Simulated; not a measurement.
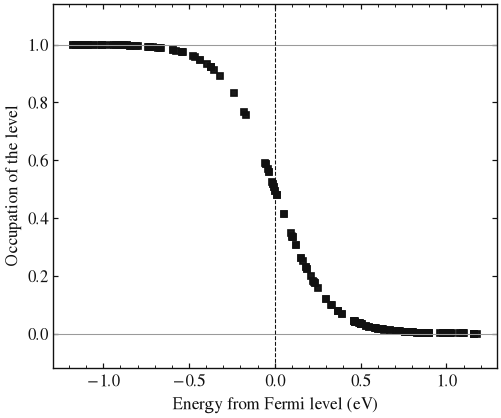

Occupations of the one-electron levels of the k mesh against their energy, from a run on Te₂Pt, space group P-3m1, 3 atoms in the cell, with the program.

Q: Name the smearing function and its width.

A: Fermi-Dirac smearing with a width of 0.15 eV. The occupations stay between 0 and 1 and have long exponential tails; the slope at the Fermi level is 1/(4 × width).

Time and hardware: the run behind this (3 atoms in its input) took 46 min on one thread of Arm Neoverse V1. The host was shared, so the time is rough. The program was a development build.
